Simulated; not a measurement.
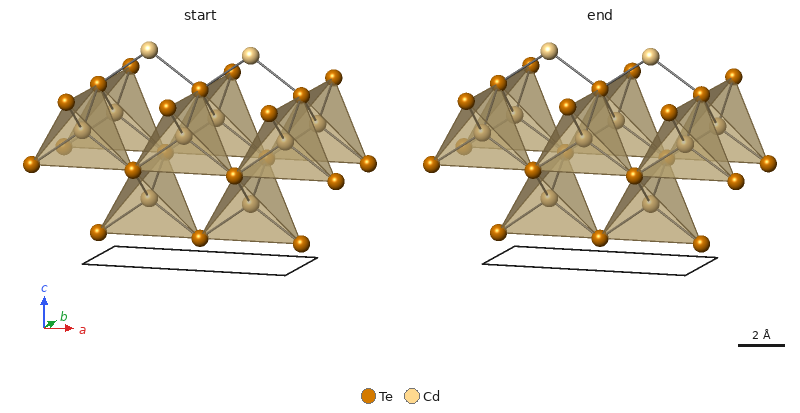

The structure of a slab of composition CdTe (cut from the F-43m phase) before (left) and after (right) a constrained relaxation, at one scale.

Style: polyhedral. Shown: the 2 × 1 repeat of the cell, outlined in the plane, without the vacuum, slightly off an axis.

Case: clean slab, lower half held. The slab is the (1 0 0) face of CdTe. 3 atoms are held fixed.

The calculation used DFT r2SCAN, scalar-relativistic, plane waves, PAW. Set-up: plane-wave cutoff 500 eV; k-point mesh 6 × 6 × 1; occupations gaussian; smearing width 0.05 eV; no spin polarisation; dipole correction; atoms relaxed in a fixed cell; force threshold 0.03 eV/Å; at most 70 steps.

Q: What changed between the two?

A: After 3 geometry steps the energy has fallen by 44.0 meV per cell of the calculation. Largest force component left free by the constraints: 0.59 eV/Å at the start, 0.0069 eV/Å at the end. The largest move is that of a Cd atom, 0.11 Å along the normal (−c). By element the largest moves are Cd 0.11 Å, Te 0.04 Å. The lattice vectors keep their values. Among the contacts that change: Cd–Te 2.839 → 2.928 Å, Cd–Te 2.839 → 2.777 Å. Among the angles between lasting bonds that change: Te–Cd–Te 109.5° → 104.7°, Cd–Te–Cd 109.5° → 104.7°, Te–Cd–Te 109.5° → 113.2°.

Run time: a run of the r2SCAN relaxation behind this (6 atoms in its input) took 2.8 min of wall time on 4 threads of Arm Neoverse V1, with a peak memory of 2.4 GiB. The command was `dft run input.yaml --threads 4 --pin off --max-ram 10240MiB --backend cpu --events-out ev --progress --plain --runs-dir out`. The host was shared, and the program was a development build.
